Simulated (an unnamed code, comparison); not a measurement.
System: NaIrO₃ (post-perovskite (CaIrO3 type)), space group Cmcm (No. 63).

Method: density functional and related methods for the ideal system with static nuclei, beside a published experiment (unnamed code).

The measurement: synchrotron powder XRD, Rietveld; high-pressure synthesised polycrystal with Ir metal impurity.

Settings: LDA: 420 eV, k mesh 12×12×6, own relaxed cell; PBE: 420 eV, k mesh 12×12×6, own relaxed cell; PBE+D3(BJ): 420 eV, k mesh 12×12×6, own relaxed cell; PBEsol: 420 eV, k mesh 12×12×6, own relaxed cell; r2SCAN: 500 eV, k mesh 12×12×6, own relaxed cell.

Describe the result: the lattice constant c (Cmcm, standard setting) by several levels of theory beside the measured value. The cases: LDA; PBE; PBE+D3(BJ); PBEsol; r2SCAN.

The measured value is 7.1766 ± 0.0003 Å. Nearest: PBE+D3(BJ). From nearest to farthest: PBE+D3(BJ) 7.177 (under 0.05 % off); r2SCAN 7.149 (−0.4 %); PBEsol 7.131 (−0.6 %); PBE 7.231 (+0.8 %); LDA 7.060 (−1.6 %) (values in Å). The measurement lies within the span of the levels: LDA falls short and PBE overshoots, the usual pattern of over- and underbinding.

```tsv
source	lattice constant (Å)
LDA	7.060
PBE	7.231
PBE+D3(BJ)	7.177
PBEsol	7.131
r2SCAN	7.149
measured	7.177
```

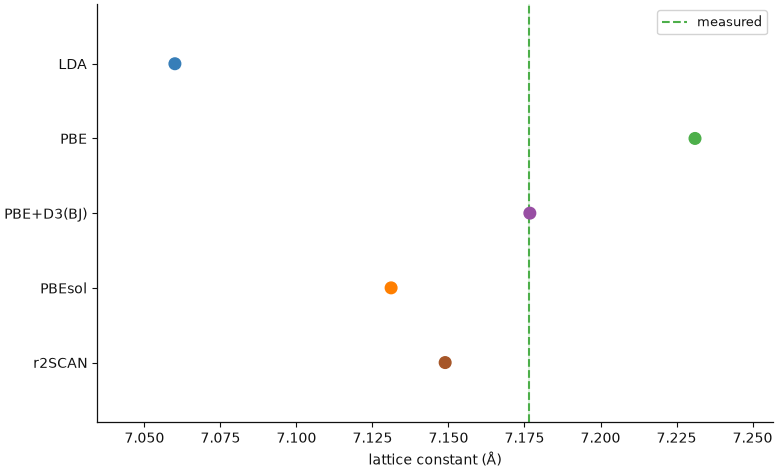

Caveats: about the measurement and the calculation: same quantity in the same Cmcm setting; runs made as convergence tests (coarser mesh, lower cutoff, thinner slab) are left out here.

Notes kept with the whole set of runs made for this paper; some concern runs or levels that aren't shown here:
- The PBE, cutoff lowered to 240 eV run 'relax cell and atoms' ended as not converged.
- Cells, moduli and phonons were computed without spin-orbit coupling.
- The levels marked 'coarse k mesh' or 'cutoff lowered' are unconverged on purpose, to show what the saving costs.
- The levels differ in their occupations: smearing of 0.15 eV for PBE, coarse k mesh, PBE; smearing of 0.1 eV for LDA, PBE+D3(BJ), PBEsol, r2SCAN.

Wall time of the runs with 10 atoms in the input, where recorded: PBE single point, 8.4 s on 2 threads; PBE cell relaxation (3 runs), 70 s to 1.9 min each on 2 to 4 threads; PBE+D3(BJ) cell relaxation, 1.9 min on 4 threads; PBEsol cell relaxation, 2.1 min on 4 threads; LDA cell relaxation, 2.4 min on 4 threads; r2SCAN cell relaxation, 2.5 min on 4 threads; PBE elastic-constant run (2 runs), 6.7 to 24 min each on 2 to 4 threads. They ran on Arm Neoverse V1 or Intel Xeon at 2.5 GHz (Skylake/Cascade Lake). Each time covers all that its run computed. The hosts were shared, and the unnamed code was a development build.
